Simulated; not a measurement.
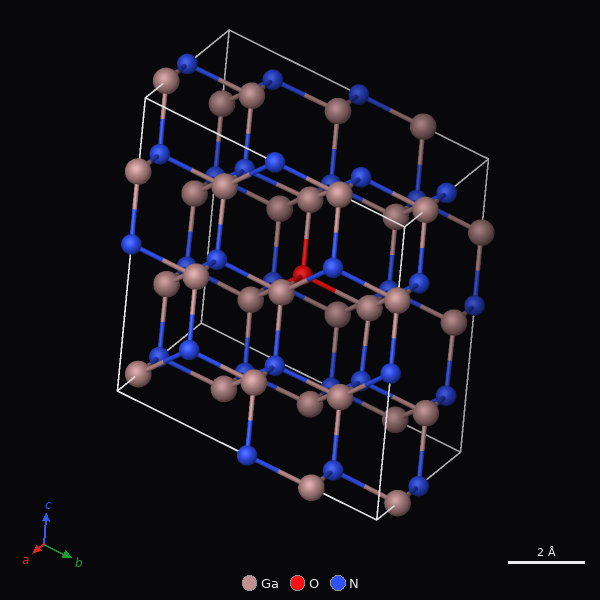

Ball-and-stick drawing of the structure, looking slightly off an axis. The supercell is outlined; an atom on or near a face, edge or corner is repeated at each equivalent position. The host is GaN, in a cell of 32 sites, and the cell carries a charge of -1.

Q: What defect is present?

A: Oxygen on a nitrogen site (a substitutional impurity). It is bonded to four Ga in a tetrahedral arrangement at about 2.0 Å.

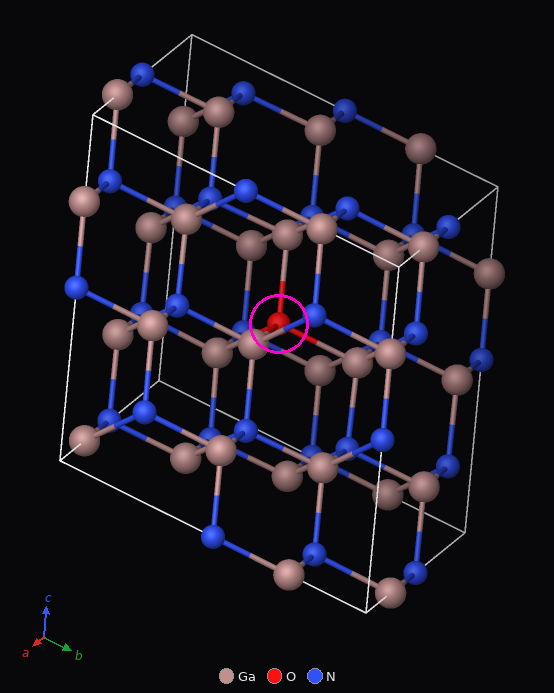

The same cell with a ring at the defect's site.

The atoms were relaxed in the host's cell with DFT PBE, scalar-relativistic, plane waves, PAW.

The PBE relaxation behind this (32 atoms in its input) needed 15 s of wall time on 4 threads (processor not recorded). The program was a development build.
